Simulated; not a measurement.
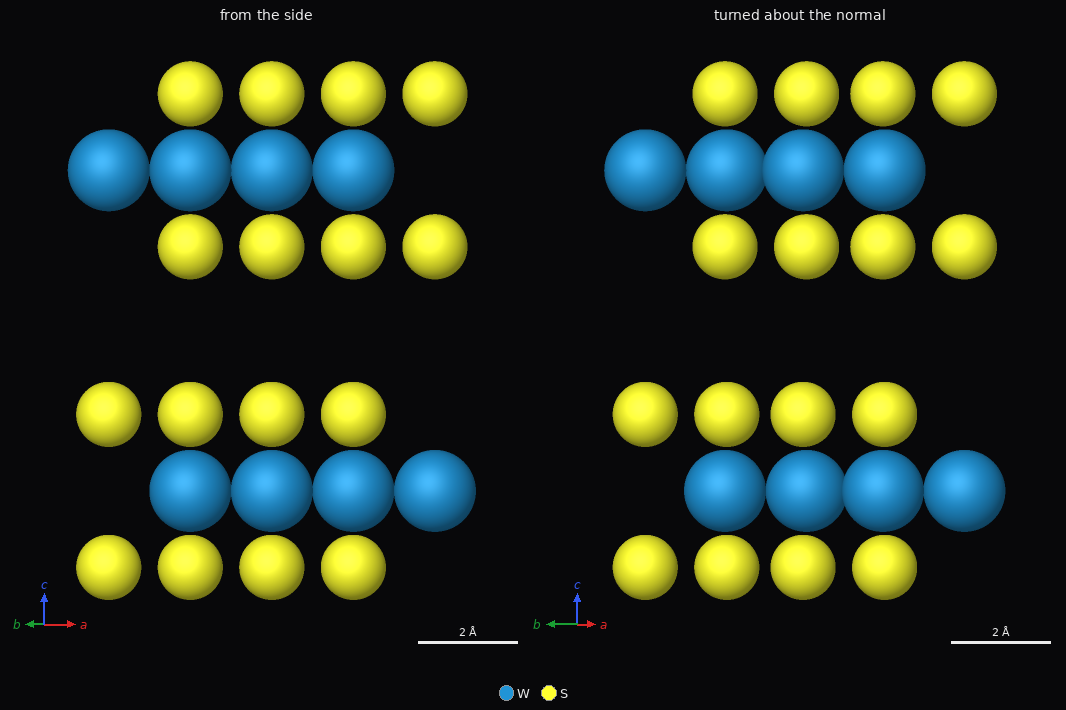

A spheres-only picture of a periodic slab, seen from the side and turned about the normal. The surface normal points up in side views; the vacuum is left out. 2×2 cells are drawn in the plane, with atoms at the edges repeated.

The cell holds 2 W, 4 S.

Q: What do the upper and lower surfaces expose?

A: The top face ends in S, the bottom face in S. The two faces are alike.

Q: What is the slab's thickness, atom centre to atom centre?

A: About 10 Å from the lowest to the highest atom.

Q: Count the planes and say what each contains, starting at the top.

A: Six planes: S / W / S / S / W / S.

Provenance: a structure listed in the Materials Project. The cell was then strained or its atoms displaced on purpose. A calculation with the program used it as input.

The r2SCAN single point behind this (6 atoms in its input) took 61 s of wall time on one thread of Intel Xeon at 2.7 GHz, with a peak memory of 1.2 GiB. The host was shared, so the time is rough. The program was a development build.
